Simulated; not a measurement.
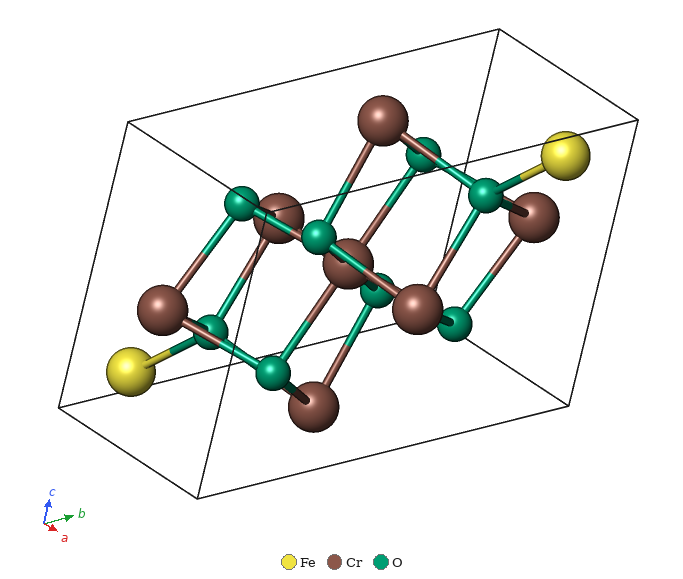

An orthographic ball-and-stick view of the structure, slightly off an axis. The parallelepiped is the simulation cell.

```
CELL_PARAMETERS angstrom
0.00000 4.15045 4.15045
4.15045 0.00000 4.15045
4.15045 4.15045 0.00000
ATOMIC_POSITIONS crystal
Fe 0.12500 0.12500 0.12500
Fe 0.87500 0.87500 0.87500
Cr 0.50000 0.50000 0.50000
Cr 0.00000 0.50000 0.50000
Cr 0.50000 0.50000 0.00000
Cr 0.50000 0.00000 0.50000
O 0.26265 0.26265 0.26265
O 0.28795 0.73735 0.73735
O 0.26265 0.26265 0.71205
O 0.73735 0.28795 0.73735
O 0.71205 0.26265 0.26265
O 0.73735 0.73735 0.73735
O 0.26265 0.71205 0.26265
O 0.73735 0.73735 0.28795
```

Theory: DFT, PAW plane waves, PBE+U. Numerical settings: an energy cutoff of 420 eV, the zone sampled with 5×5×5 points, Fermi-Dirac smearing of 0.1 eV, U = 3.65 eV and J = 0.58 eV on Cr d, U = 6.77 eV and J = 0.57 eV on Fe d, collinear spins.

**What moments result, and how are they ordered?**

In the lowest state found: ferrimagnetic (within this cell). Site moments: 1 Cr +2.4 μB, 3 Cr −2.4 μB and 2 Fe +3.3 μB. The net spin moment of the whole cell is 2.0 μB.

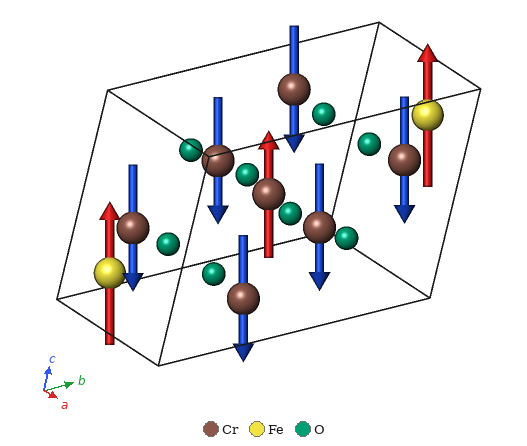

Arrows are the site magnetic moments above 0.25 μB (those induced on non-metal atoms are left out); longer means larger, and red and blue are up and down (without spin-orbit coupling the axis itself is arbitrary).

Note that this is a structure as deposited in the Crystallography Open Database, scaled to 97.3 % of the listed volume, and that it hasn't been relaxed. An electronic-structure calculation with the program was run on it.

At this level of theory the cell isn't at rest (compressed, at 17 GPa), so its distances can differ from those at equilibrium, the more so the softer the solid, and its magnetic state may change on relaxation.

Run time: the run behind this (14 atoms in its input) needed 7.3 min of wall time on 2 threads (processor not recorded). The program was a development build.
